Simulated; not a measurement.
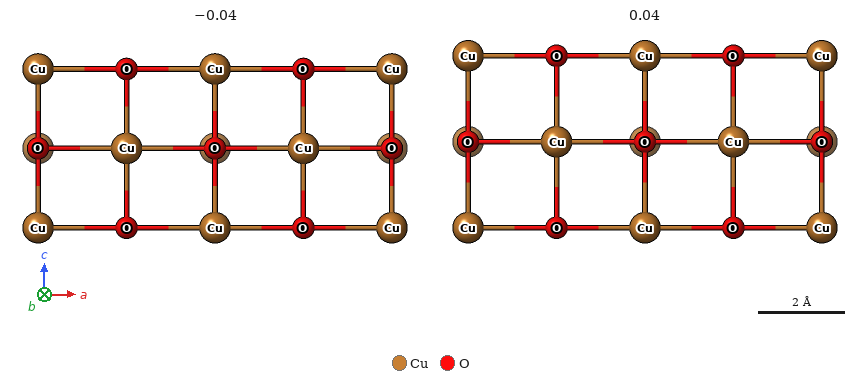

Crystalline CuO (set up in P4/mmm), held at several strains, with the atoms relaxed (per unit of the tabulated number the cell is strained by 1.0 along c). The picture shows the first and the last member. A ball-and-stick model of the cell of the calculation, repeated 2 × 1 × 1 with one cell outlined, seen along the b axis.

Computed with an electronic-structure code: PBEsol, built-in PAW. Settings: plane-wave cutoff 420 eV; k-point mesh 6 × 6 × 6; occupations fermi-dirac; smearing width 0.05 eV; no spin polarisation; atoms relaxed in a fixed cell; force threshold 0.01 eV/Å.

```json
{"strain": "−0.04", "energy (meV/atom)": "0.51"}
{"strain": "−0.02", "energy (meV/atom)": "−6.49"}
{"strain": "−0.01", "energy (meV/atom)": "?"}
{"strain": "0", "energy (meV/atom)": "0.00"}
{"strain": "0.01", "energy (meV/atom)": "7.32"}
{"strain": "0.02", "energy (meV/atom)": "16.87"}
{"strain": "0.04", "energy (meV/atom)": "41.63"}
```

Question: One row is withheld. What does the calculation give there?

Answer: A parabola through three neighbouring rows (−0.02, 0, 0.01) gives, with Lagrange weights, (0.3333)(−6.49) + (1.0000)(0.00) + (−0.3333)(7.32) = −4.60 meV/atom. The calculation gives −4.71 meV/atom. The estimate is 0.11 meV/atom too high. The lowest tabulated energy lies at −0.02, so the unstrained cell isn't a minimum along this strain at this level. From the first member to the last: Cu–O 1.866 → 2.022 Å.

The whole series:

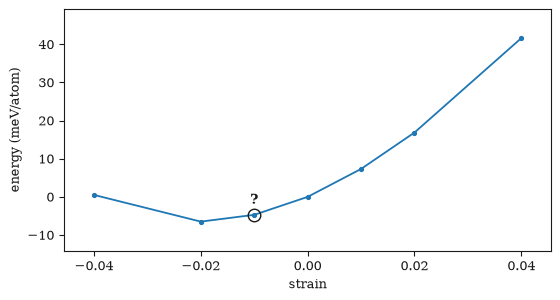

Whether another phase lies lower wasn't checked.

Limits of the set-up: an element that often carries a moment was run without spin polarisation.

Timing: 7 timed runs behind this (PBEsol relaxation; inputs of 6 atoms) took 4.1 to 5.2 s of wall time each (median 4.4 s), on 2 threads of Arm Neoverse V2. Launch command: `dft run input.yaml --threads 2 --pin off --max-ram 5632MiB --backend cpu --events-out ev --progress --plain --runs-dir out`. The hosts were shared, so the times are rough. The program was a development build.
